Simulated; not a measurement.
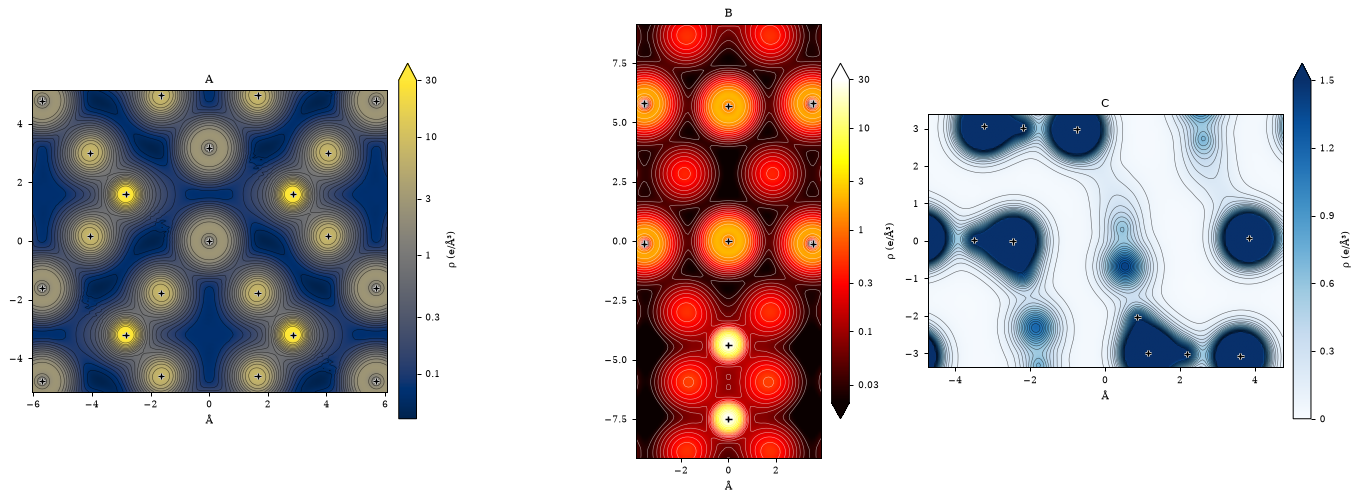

The valence charge density (pseudo) of 3 systems, each on a plane through atoms (crosses mark nuclei in the plane).

The calculation used an electronic-structure code, DFT, PBE, plane-wave PAW, default files, scalar-relativistic.

System 1: H₃OF, the (111) plane of the conventional cell. Space group Pnma.

```
CELL_PARAMETERS angstrom
6.21000 0.00000 0.00000
0.00000 4.17200 0.00000
0.00000 0.00000 6.19500
ATOMIC_POSITIONS crystal
H 0.38828 0.45402 0.26463
H 0.11172 0.54598 0.76463
H 0.88828 0.04598 0.23537
H 0.61172 0.95402 0.73537
H 0.61172 0.54598 0.73537
H 0.88828 0.45402 0.23537
H 0.11172 0.95402 0.76463
H 0.38828 0.04598 0.26463
H 0.30269 0.25000 0.04761
H 0.19731 0.75000 0.54761
H 0.80269 0.25000 0.45239
H 0.69731 0.75000 0.95239
O 0.41377 0.25000 0.17273
O 0.08623 0.75000 0.67273
O 0.91377 0.25000 0.32727
O 0.58623 0.75000 0.82727
F 0.35184 0.75000 0.37713
F 0.14816 0.25000 0.87713
F 0.85184 0.75000 0.12287
F 0.64816 0.25000 0.62287
```

System 2: RbMgCl₃, the (010) plane of the conventional cell. Space group P1; changed on purpose from its base cell (atom 8 (Mg) moved by 0.15 A); not relaxed (largest force 0.8 eV/Å).

System 3: Sr₃GaO₄F, the (11̄0) plane of the conventional cell. Space group I4/mcm; a cell that goes back to a database of computed crystals (as listed there, or changed since), not necessarily the ambient phase; computed pressure about 3 GPa in this cell.

```
Sr Ga O F
1.0
     6.77066    0.00000    0.00000
     0.00000    6.77066    0.00000
     0.00000    0.00000   11.40207
Sr Ga O F
12 4 16 4
Direct
  0.33377 0.83377 0.00000
  0.83377 0.33377 0.50000
  0.16623 0.33377 0.00000
  0.66623 0.83377 0.50000
  0.33377 0.16623 0.50000
  0.83377 0.66623 0.00000
  0.66623 0.16623 0.00000
  0.16623 0.66623 0.50000
  0.00000 0.00000 0.25000
  0.50000 0.50000 0.75000
  0.00000 0.00000 0.75000
  0.50000 0.50000 0.25000
  0.00000 0.50000 0.25000
  0.50000 0.00000 0.75000
  0.50000 0.00000 0.25000
  0.00000 0.50000 0.75000
  0.85197 0.35197 0.14453
  0.35197 0.85197 0.64453
  0.35197 0.85197 0.35547
  0.85197 0.35197 0.85547
  0.64803 0.14803 0.35547
  0.14803 0.64803 0.85547
  0.35197 0.14803 0.85547
  0.85197 0.64803 0.35547
  0.14803 0.35197 0.35547
  0.64803 0.85197 0.85547
  0.14803 0.35197 0.64453
  0.64803 0.85197 0.14453
  0.35197 0.14803 0.14453
  0.85197 0.64803 0.64453
  0.14803 0.64803 0.14453
  0.64803 0.14803 0.64453
  0.00000 0.00000 0.50000
  0.50000 0.50000 0.00000
  0.00000 0.00000 0.00000
  0.50000 0.50000 0.50000
```

Q: Which map belongs to which system?

A: Panel A is system 3, Sr₃GaO₄F: the plane holds Sr, Ga and O. Ga–O (1.86 Å): ρ is about 0.81 e/Å³ halfway. Panel B is system 2, RbMgCl₃: the plane holds Rb, Mg and Cl. Rb–Cl (3.55 Å): ρ at the midpoint is about 0.05 e/Å³. Panel C is system 1, H₃OF: the plane holds H, O and F. O–H (1.04 Å): the density is about 3.5 e/Å³ at the midpoint.

Run times: 3 timed runs behind this (inputs of 18 to 30 atoms) took 21 s to 1.8 min of wall time each, on 1 to 4 threads of Intel Xeon 6975P-C (Granite Rapids) or Intel Xeon Platinum 8488C (Sapphire Rapids), where recorded. Launch command of the longest: `dft run input.yaml --threads 4 --pin off --max-ram 8192MiB --backend cpu --events-out ev --progress --plain --runs-dir out`. Some hosts were shared, so the times are rough. The program was a development build.
